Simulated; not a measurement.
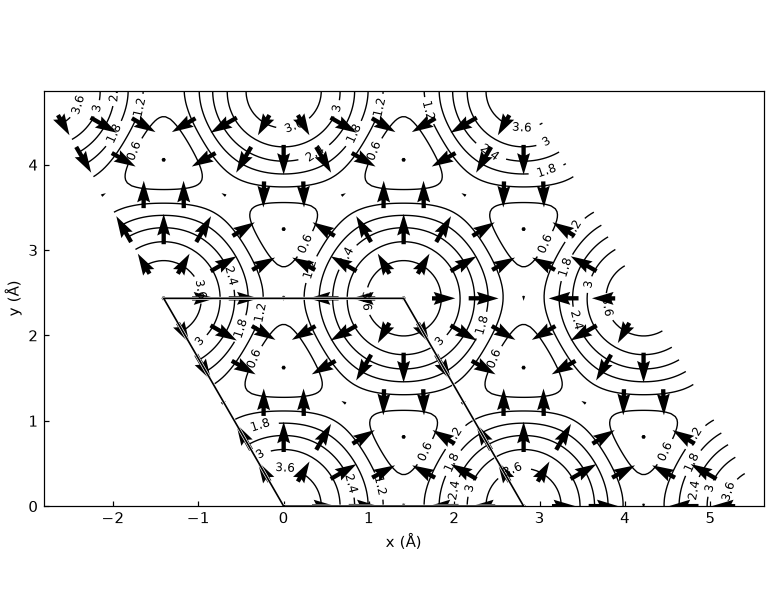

Energy landscape of a bilayer of two NiO₂ sheets (1T type) (6 atoms in the cell). The upper layer of a bilayer is slid over the lower one; relaxed at each slide: the heights of all atoms; the origin of the map has O4 above O3. Places are given modulo a cell vector. The map is drawn in real space over the plane of the slide. The scan uses a 6 × 6 grid; 10 points were computed and 26 follow by symmetry. All energies are given in meV/Å² relative to the lowest grid point. Computed with an electronic-structure code, DFT PBE+D3(BJ), scalar-relativistic, plane waves, PAW. Settings: cutoff 420 eV, k-mesh 12×12×1, gaussian smearing 0.05 eV, no spin polarisation.

Drawn: contour lines labelled in meV/Å², arrows along the force (downhill), their lengths compressed, the outline of one cell of the 2 × 2 shown. Between grid points the surface is interpolated. 

What does the map say about the system?

Answer. The lowest grid point is at (2/6, 4/6) of the cell vectors. A higher local minimum lies near (4/6, 2/6) of the cell vectors (0.19 meV/Å² above the lowest at that grid point). The highest grid point, (0/6, 0/6) of the cell vectors, lies 4.08 meV/Å² above the lowest. On the interpolated surface the easiest way out of the lowest well to the well at (4/6, 2/6) of the cell vectors passes a barrier of about 0.83 meV/Å². Facing atoms of the upper layer at the lowest point: O above O of a deeper plane, the Ni behind them above Ni; at the highest: O above O, the Ni behind them above O. The relaxed distance between the facing planes is 2.58 Å at the lowest and 2.94 Å at the highest point.

The whole map (10 points run) took 50 min on 1 thread of Arm Neoverse N1 (shared host).
